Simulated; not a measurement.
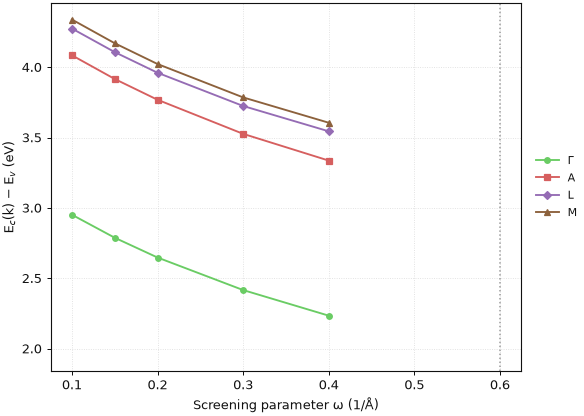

Lowest conduction level at each named k point, counted from the valence-band top at Γ. One run is left out (dotted line).

System: wurtzite CuI, space group P6_3mc, 4 atoms in the cell; a = 4.310 Å, c = 7.090 Å (hexagonal axes). The screening parameter of a hybrid of HSE form with 25 % short-range exact exchange is varied; a larger ω cuts the exact exchange off at shorter range. The program; built-in PAW, no spin polarisation, no spin-orbit coupling, 4×4×2 k mesh, 420 eV cutoff, Fermi-Dirac smearing of 0.05 eV.

| screening | Γ (eV) | A (eV) | L (eV) | M (eV) |
| --- | --- | --- | --- | --- |
| ω = 0.1 Å⁻¹ | 2.95 | 4.08 | 4.27 | 4.34 |
| ω = 0.15 Å⁻¹ | 2.79 | 3.92 | 4.11 | 4.17 |
| ω = 0.2 Å⁻¹ | 2.65 | 3.77 | 3.96 | 4.02 |
| ω = 0.3 Å⁻¹ | 2.42 | 3.53 | 3.72 | 3.79 |
| ω = 0.4 Å⁻¹ | 2.23 | 3.34 | 3.54 | 3.61 |

Question: What does the missing run, at ω = 0.6 Å⁻¹, give?

Answer: Fits through the other points give 2.07 eV at Γ, 3.16 eV at A, 3.40 eV at L and 3.46 eV at M (parabolas). The run itself gives 1.96, 3.06, 3.29 and 3.35 eV; the largest miss is 0.11 eV, at Γ, as the fit has to reach past the other points.

The k mesh is coarse, so the values aren't converged, least of all with exact exchange. Spin-orbit coupling is left out, which matters for I. The PAW data sets were made with another functional. The usual form of CuI is zincblende.

Timing: 6 timed runs behind this (inputs of 4 atoms) took 37 to 45 s of wall time each (median 42 s), on 2 threads of Intel Xeon at 2.7 GHz. Launch command: `dft run input.yaml --threads 2 --pin off --max-ram 5632MiB --backend cpu --events-out ev --progress --plain --runs-dir out`. The hosts were shared with other jobs. The program was a development build.
